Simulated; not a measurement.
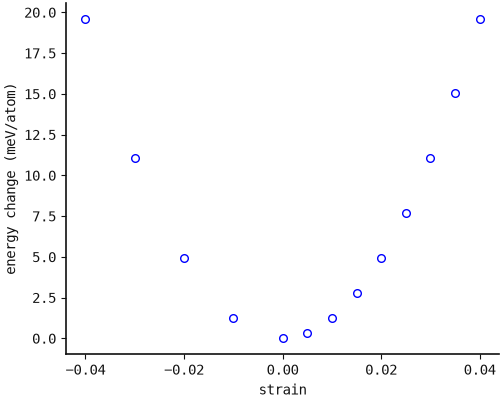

The figure shows the energy change against strain.

How it was computed, with an electronic-structure code: homogeneous strain of a crystal along one Voigt pattern with engineering shear, fractional coordinates fixed, by plane-wave density functional theory with PAW datasets, free energies less that of the undisturbed cell, pressure positive in compression; scalar-relativistic. Level: PBE, no spin polarisation.

### For which of these solids was it computed?
A. Rh, Fm-3m (No. 225), 13.8 Å³/atom, strain pattern [0, 0, 1, 0, 0, 0]
B. Si, Fd-3m (No. 227), 20.5 Å³/atom, strain pattern [1, -1, 0, 0, 0, 0]
C. Pt, Im-3m (No. 229), 15.9 Å³/atom, strain pattern [0, 0, 0, 0, 0, 1]

B, Si: energy change from 0.00 meV/atom to 19.58 meV/atom. The others give: Pt, energy change from 0.00 meV/atom to 2.96 meV/atom; Rh, energy change from −3.21 meV/atom to 17.55 meV/atom.

For Pt, limits of the calculation: reference crystal is not relaxed.

For Rh, limits of the calculation: narrow smearing for a metal; reference crystal is not relaxed.

For Si, limits of the calculation: gap closes along the scan on a mesh chosen for the insulator.

Timing: 27 of the runs behind this (PBE single point) took 0.65 to 23 s of wall time each (median 8.3 s), on one thread of Arm Neoverse V1 or Arm Neoverse V2. Launch command: `dft run input.yaml --threads 1 --pin off --max-ram 2560MiB --backend cpu --events-out ev --progress --plain --runs-dir out`. The hosts were shared, so the times are rough. The program was a development build.
